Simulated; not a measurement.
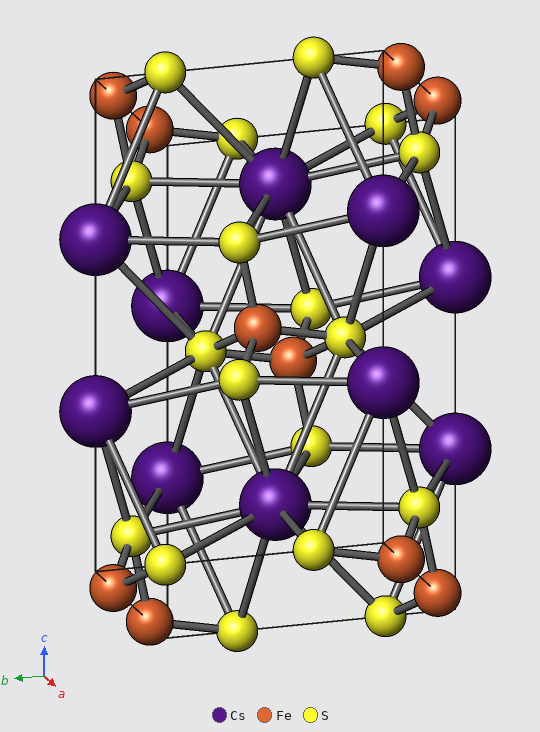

Ball-and-stick drawing of the structure, looking from a general direction. The outline marks the conventional unit cell.

Cell parameters: a = 5.41 Å, b = 7.13 Å, c = 12.16 Å, α = 90.00°, β = 90.00°, γ = 90.00°.

Counted as bonded: Cs–S up to 4.54 Å, Fe–S up to 2.75 Å (cut-off distances).

The composition is CsFeS$_{2}$.

Lattice type?

Body-centred orthorhombic.

Space group?

Immm (No. 71), with Cs on 4i, Fe on 4e, S on 4g and S on 4j.

To which atoms is each Fe bonded?

Each Fe has four S in a distorted tetrahedral arrangement at about 2.2 Å. Not all metal-metal contacts are counted.

What kind of network do the bonds form?

With all bonds counted the structure is a three-dimensional framework. Leaving out the bonds to Cs, what remains is FeS2 chains along [100].

The model was built from a structure as deposited in the Crystallography Open Database. It was relaxed with DFT PBE, scalar-relativistic, plane waves, PAW.

Timing: the PBE cell relaxation behind this (8 atoms in its input) took 36 min of wall time on one thread of Arm Neoverse V1, with a peak memory of 2.1 GiB. The host was shared with other jobs. The program was a development build.
